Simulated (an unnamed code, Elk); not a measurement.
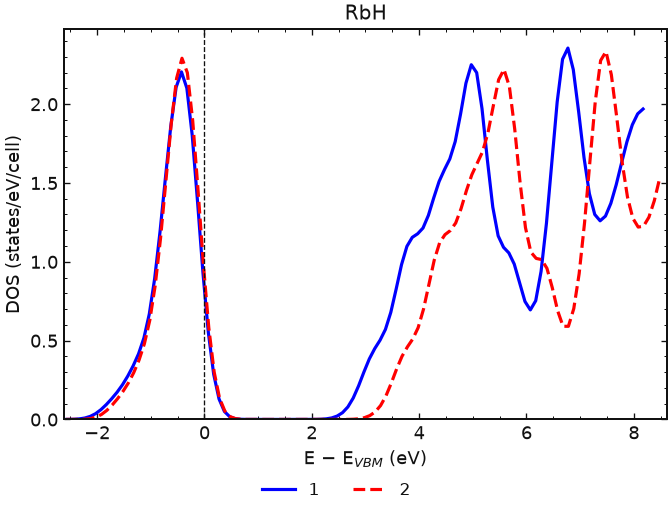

Total densities of states of rocksalt RbH, space group Fm-3m (No. 225), 2 atoms in the primitive cell (cubic a = 6.037 Å), by two methods on the same cell. The DOS curves are built from the levels of the k mesh with Gaussians 0.55 eV wide, which also blur the band edges; ripples of that width can come from the mesh. Each is counted from its own valence-band top.

Q: Which curve is which? The methods: PBEsol (Elk), r2SCAN (unnamed code).

A: 1 is PBEsol (Elk); 2 is r2SCAN (unnamed code). PBEsol (Elk) gives a gap of 2.73 eV and r2SCAN (unnamed code) gives a gap of 3.33 eV.

Settings. PBEsol (Elk): all-electron APW+lo, no spin polarisation, no spin-orbit coupling, 8×8×8 k mesh, Fermi-Dirac smearing of 0.05 eV (Elk 11.2.3 (patched build)). r2SCAN (unnamed code): unnamed-code PAW, no spin polarisation, no spin-orbit coupling, 8×8×8 k mesh, 500 eV cutoff, Fermi-Dirac smearing of 0.05 eV (unnamed code).

Gaps are the smallest over all k points computed. The two runs differ in program as well. LDA, GGA and most meta-GGA functionals understate gaps. r2SCAN (unnamed code): the PAW data sets were made with another functional.

Wall-clock times with 2 atoms in the input: r2SCAN band structure in the unnamed code, 4.9 s on 2 threads of Arm Neoverse V2. The hosts were shared, so the times are rough. The unnamed code was a development build.
